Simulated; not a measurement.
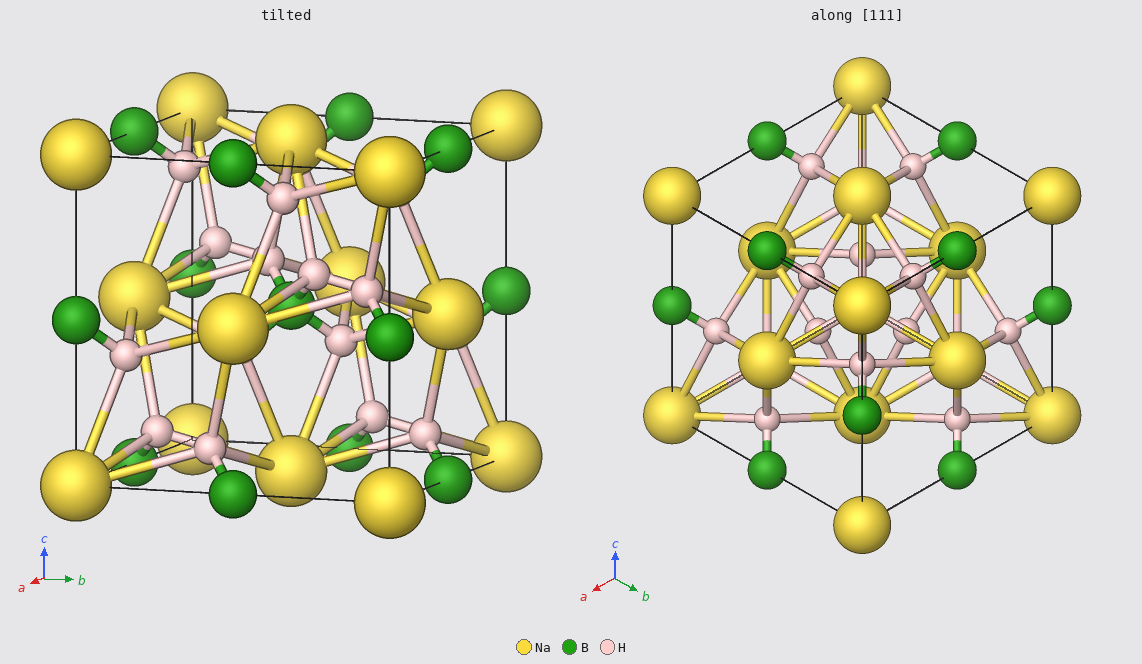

Shown here is a ball-and-stick view of the crystal, taken slightly off an axis and along [111]. The frame is the conventional unit cell; atoms at its boundary are shown with their periodic copies.

Give a description of the structure.

- It has the composition NaBH₄.
- It takes space group F-43m (No. 216) on a face-centred cubic lattice.
- In the cell are 4 Na, 4 B, 16 H, which makes 4 formula units.
- Na is linked to twelve H. The neighbours of B are four H in a tetrahedral arrangement. Each H is bonded to three Na and one B in a distorted tetrahedral arrangement.
- The bonds build a three-dimensional framework.

The structure was taken from a structure listed in the Materials Project. Earlier steps of the study may have refined or changed the cell and positions. An electronic-structure calculation with the program was run on it.

Cost: the PBEsol single point behind this (18 atoms in its input) took 1.5 s (wall time) on 4 threads (processor not recorded). The command was `dft run input.yaml --threads 4 --pin off --max-ram 5120MiB --backend cpu --events-out ev --progress --plain --runs-dir out`. The program was a development build.
